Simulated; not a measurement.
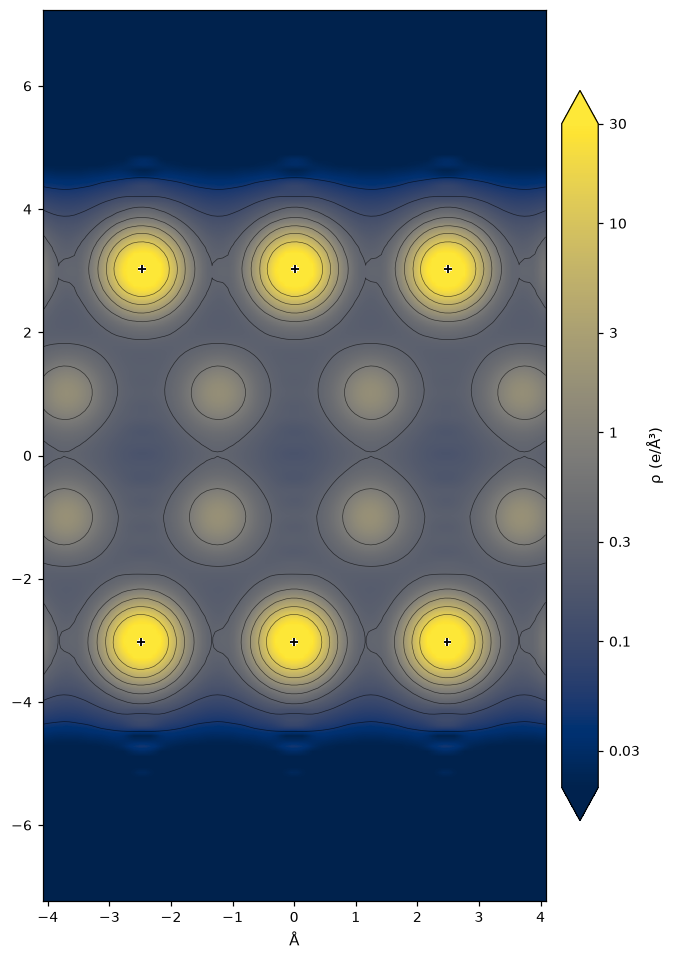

The valence charge density (pseudo) on a plane through atoms (crosses mark nuclei in the plane).

These are results of DFT LDA, scalar-relativistic, plane waves, PAW, not measurements.

Candidates:
A. TaReSi, a = 6.88 Å, b = 11.43 Å, c = 6.62 Å, α = 90.00°, β = 90.00°, γ = 90.00°. Space group Ima2; a structure from a database of computed crystals, not necessarily the ambient phase; computed without spin polarisation.
B. Cu$_{8}$Pd (slab), a = 4.98 Å, b = 2.49 Å, c = 25.09 Å, α = 90.00°, β = 90.00°, γ = 120.00°. Relaxed with some atoms held in place (force components of up to 0.3 eV/Å remain on those); computed without spin polarisation.
C. Cu (slab), a = 4.98 Å, b = 2.49 Å, c = 23.09 Å, α = 90.00°, β = 90.00°, γ = 120.00°. Computed without spin polarisation.

Q: Which candidate gave the map?

A: Candidate C: Cu on the (100) plane of the calculation cell, a cut from vacuum to vacuum, which holds Cu. Cu–Cu (2.49 Å): ρ is about 0.33 e/Å³ halfway.

Wall time of the runs: LDA single point (18 atoms), 6 min on 8 threads; LDA relaxation (2 runs, 8 to 9 atoms), 5.5 to 32 min each on 2 threads. They ran on Intel Xeon at 2.5 GHz (Skylake/Cascade Lake) or Intel Xeon at 2.7 GHz. This isn't a like-for-like benchmark. The hosts were shared, so the times are rough. The program was a development build.
